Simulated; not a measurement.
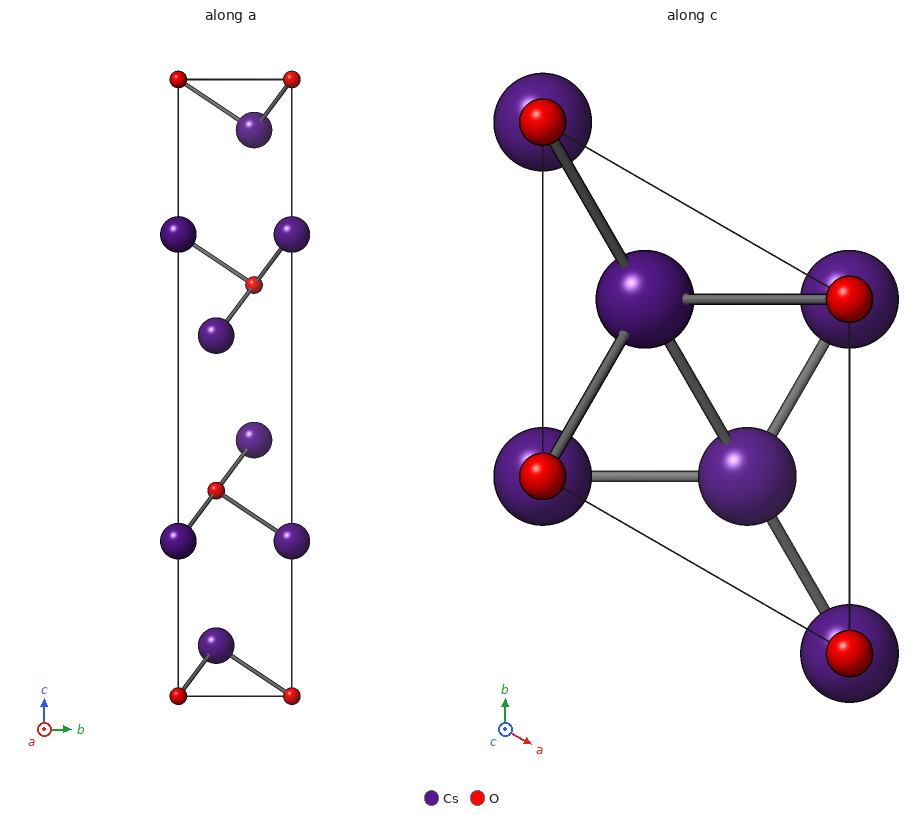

The image is a ball-and-stick drawing of a crystal, viewed along the a axis and along the c axis. Lines trace the edges of the conventional unit cell.

Cs₂O, space group R-3m (No. 166), a = 3.94 Å, b = 3.94 Å, c = 18.56 Å, α = 90.00°, β = 90.00°, γ = 120.00°.

Method used: DFT PBEsol, scalar-relativistic, plane waves, PAW. It ran with a cutoff energy of 420 eV, k-points about 0.21 Å⁻¹ apart, Gaussian smearing of 0.02 eV, no spin polarisation.

**Is it conducting or gapped at this level?**

A semiconductor at this level, with a gap of 1.78 eV.

**Would the cell expand or shrink if it could?**

The computed pressure is 3.0 GPa (compressed: it would expand).

Its origin is a structure as deposited in the Crystallography Open Database. Earlier steps of the study may have refined or changed the cell and positions. It was the input of a calculation with the program.

The run behind this (3 atoms in its input, 3 SCF iterations) took 4.4 s of wall time on one thread (processor not recorded). Launch command: `dft run input.yaml --threads 1 --pin off --max-ram 1331MiB --backend cpu --events-out ev --progress --plain --runs-dir out`. The program was a development build.
